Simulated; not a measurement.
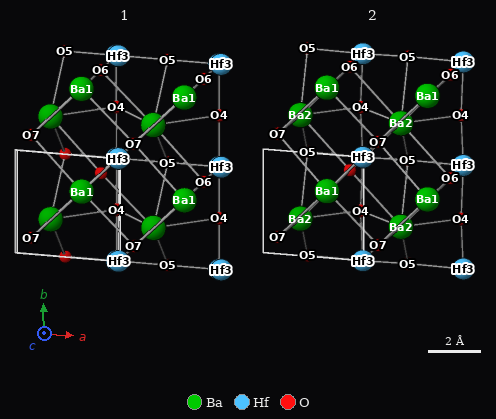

Two geometries of a crystal of Ba2HfO4 (built on the database structure type), drawn at one scale. One is the start of a relaxation, the other its converged end. The picture is a ball-and-stick view of the cell of the calculation, reduced to other axes, repeated 2 × 2 × 1 with one cell outlined, seen along the c axis. Lengths and directions refer to the drawn axes.

Method: DFT, PBEsol, plane waves, PAW. Set-up: plane-wave cutoff 420 eV; k-point mesh 6 × 6 × 6; occupations fermi dirac; smearing width 0.05 eV; no spin polarisation; cell and atoms relaxed; force threshold 0.01 eV/Å; at most 120 steps.

### Which geometry has the lower energy?

Structure 1 is the relaxed one. Case: shaken. The largest move relative to the cell is that of O5, 0.19 Å roughly along [3 0 −1]. Largest moves by element: O 0.19 Å, Ba 0.12 Å, Hf 0.03 Å. The volume changes by +1.1 %, with a 4.052 → 4.147 Å (+2.3 %), b 4.178 → 4.147 Å (−0.7 %), c 7.289 → 7.283 Å (−0.1 %), α 73.4° → 73.5°, β 74.3° → 73.5°, γ 89.8° → 90.0°. Near-neighbour distances that change, for instance: Ba2–O4 2.633 → 2.857 Å, Hf3–O5 1.850 → 2.073 Å, Hf3–O5 (another image) 2.207 → 2.073 Å, Hf3–O7 2.226 → 2.099 Å. Bond angles that change, for instance: Ba1–O5–Ba2 170.3° → 180.0°, Ba1–O5–Ba2 170.8° → 180.0°, Ba2–O5–Hf3 98.6° → 90.0°. The space group (tolerance 0.01 Å) goes from P1 (No. 1) to I4/mmm (No. 139). Over 6 accepted moves (8 points after the start) the energy falls by 103 meV per atom. The largest force component goes from 4 to 0.00032 eV/Å. The pressure goes from 2.59 to 0.00 GPa. The SCF was repeated twice at an unchanged geometry on a basis and grid sized afresh for the cell, which shifted the energy by 0.7 meV per atom at most.

The PBEsol relaxation behind this (7 atoms in its input) took 4.5 min of wall time on 4 threads of AMD EPYC (Zen 3), with a peak memory of 0.74 GiB. Launch command: `dft run input.yaml --threads 4 --pin off --max-ram 4608MiB --backend cpu --events-out ev --progress --plain --runs-dir out`. The host was shared, so the time is rough. The program was a development build.
